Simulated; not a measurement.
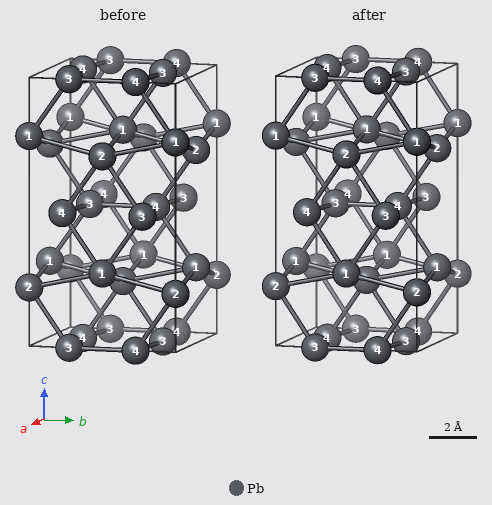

Left: a symmetric starting cell of Pb (made from another compound by putting Pb in place of Ge). Right: the same structure after one change, at the same scale. Style: ball-and-stick. Shown: the conventional cell (4 times the calculation's cell), slightly off an axis. Lengths and directions refer to the drawn axes.

Level of theory: DFT PBE, scalar-relativistic, plane waves, PAW. Set-up: plane-wave cutoff 420 eV; k-point mesh 10 × 10 × 10; occupations gaussian; smearing width 0.1 eV; no spin polarisation.

Q: Which change leads from the left to the right?

A: The cell is strained by +0.4 % along c, −1.5 % along a, −3.6 % along b (volume −4.6 %) and atoms are displaced by up to 0.04 Å (root mean square over those that move 0.03 Å) relative to the cell: Pb3 0.04 Å along +b. No relaxation follows. The starting cell wasn't computed here and needn't be at equilibrium, so the pressure needn't be due to the change alone.

Q: What does the change do?

A: The pressure is 14.7 GPa (not all of it need come from the change, since the unchanged cell can be under pressure at this level too). The principal stresses (compression positive) are 18.0 GPa along b, 16.1 GPa along a, 9.9 GPa along c. The largest forces, 1.1 eV/Å, act on Pb3 and Pb4; on Pb3 it points along −b. The forces point partly back along the displacements (cosine −0.65). Among the bonded contacts that change: Pb–Pb 2.954 → 2.778 Å, Pb–Pb 3.343 → 3.217 Å, Pb–Pb 3.062 → 3.005 Å, Pb–Pb 2.988 → 2.950 Å. The space group stays Fmmm (No. 69).

Timing: the PBE single point behind this (4 atoms in its input) took 22 s on one thread (processor not recorded). Command: `dft run input.yaml --threads 1 --pin off --max-ram 1331MiB --backend cpu --events-out ev --progress --plain --runs-dir out`. The program was a development build.
